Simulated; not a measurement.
```
Ti O
1.0
     2.91940    0.00000    0.00000
    -1.45970    2.52827    0.00000
     0.00000    0.00000    4.71300
Ti O
2 1
Direct
  0.66667 0.33333 0.27874
  0.33333 0.66667 0.72126
  0.00000 0.00000 0.00000
```

Space group P-3m1; not relaxed (largest force 1.1 eV/Å); computed pressure about 12 GPa in this cell; computed without spin polarisation.

Theory: DFT PBE, scalar-relativistic, plane waves, PAW.

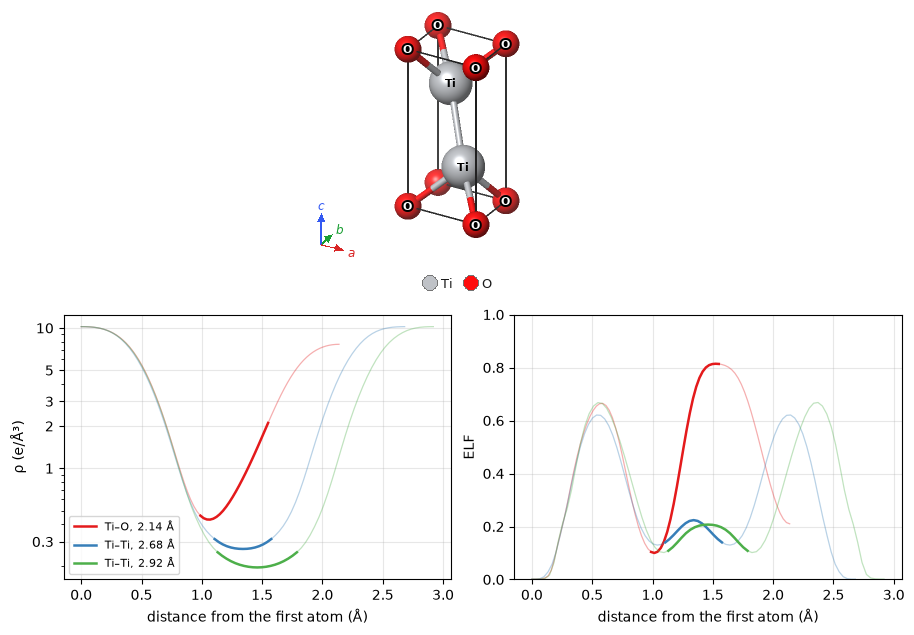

Ti2O. Valence pseudo-density and ELF along straight lines between neighbouring atoms. Thin, pale parts lie inside the atomic spheres. The structure is drawn too.

The density is the valence pseudo-density of a PAW calculation; it isn't the true density close to the nuclei.

What can be read from the curves?

Ti–O (2.14 Å): the density is about 0.43 e/Å³ at the midpoint; the ELF peaks at about 0.80 in the valence shell of O, 0.6 Å from its nucleus, and is about 0.10 at the midpoint (no shared electron pair shows on this line).
Ti–Ti (2.68 Å): ρ at the midpoint is about 0.27 e/Å³; the ELF is about 0.20 at the midpoint (no shared electron pair shows on this line).
Ti–Ti (2.92 Å): ρ is about 0.2 e/Å³ halfway; the ELF is about 0.20 at the midpoint: no localised pair shows between them.

Time and hardware: the PBE single point behind this (3 atoms in its input) needed 41 s (wall time) on one thread of Intel Xeon at 2.5 GHz (Skylake/Cascade Lake), with a peak memory of 0.57 GiB. The command was `dft run input.yaml --threads 1 --pin off --max-ram 2560MiB --backend cpu --events-out ev --progress --plain --runs-dir out`. The host was shared, and the program was a development build.
